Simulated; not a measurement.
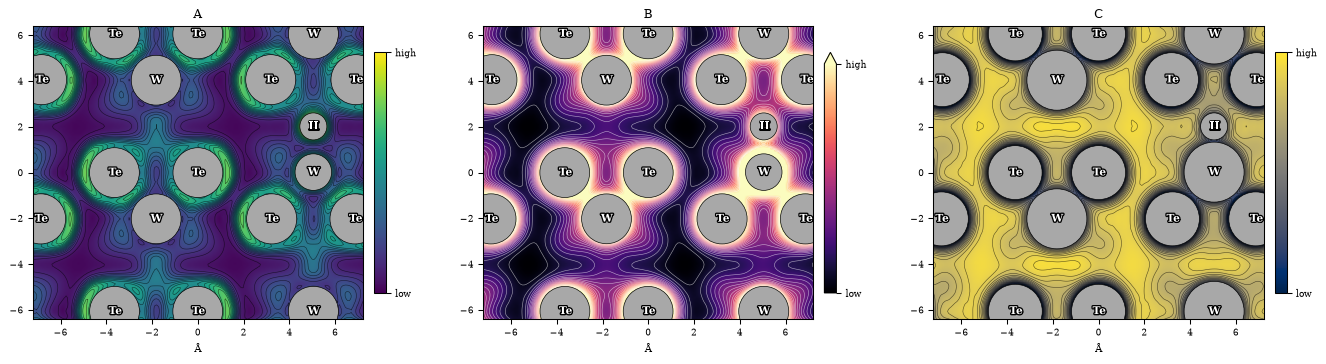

Te₁₆HW₈ (cell charge +1, with a compensating background) (cell with a defect): 3 fields on the (110) plane of the calculation cell, with unlabelled colour scales. Grey discs cover the atomic cores.

Computed with an electronic-structure code, DFT PBE+D3(BJ), scalar-relativistic, plane waves, PAW.

```
Te W H
1.0
     3.49990   -6.06200    0.00000
     3.49990    6.06200    0.00000
     0.00000    0.00000   13.74281
Te W H
16 8 1
Direct
  0.33143 0.16572 0.88073
  0.83112 0.16575 0.88074
  0.33128 0.66565 0.88030
  0.83114 0.66551 0.88076
  0.66578 0.33389 0.11540
  0.16755 0.33739 0.11227
  0.66218 0.83214 0.11234
  0.16757 0.83208 0.11232
  0.66573 0.33392 0.38049
  0.16744 0.33731 0.38363
  0.66216 0.83212 0.38358
  0.16749 0.83211 0.38357
  0.33136 0.16571 0.61523
  0.83117 0.16575 0.61521
  0.33126 0.66562 0.61568
  0.83118 0.66554 0.61520
  0.32854 0.16530 0.24795
  0.83440 0.16531 0.24795
  0.33236 0.66708 0.24796
  0.83435 0.67112 0.24793
  0.66460 0.33238 0.74798
  0.16430 0.33179 0.74800
  0.66511 0.83259 0.74798
  0.16428 0.83252 0.74799
  0.99910 0.00056 0.24794
```

The panels show electron localisation function, electrostatic potential energy of an electron and valence pseudo-density in some order. Assign them.

Panel A: electron localisation function. Panel B: valence pseudo-density. Panel C: electrostatic potential energy of an electron (low next to the atoms, rising into the space between them). From the grid: Te–W (2.72 Å): the density is about 0.47 e/Å³ at the midpoint; the ELF is about 0.60 at the midpoint.

Cost: the PBE+D3(BJ) relaxation behind this (25 atoms in its input) took 2.4 min on 4 threads of virtual AMD Turin (Zen 5), with a peak memory of 2.9 GiB. Command: `dft run input.yaml --threads 4 --pin off --max-ram 10240MiB --backend cpu --events-out ev --progress --plain --runs-dir out`. The host was shared with other jobs. The program was a development build.
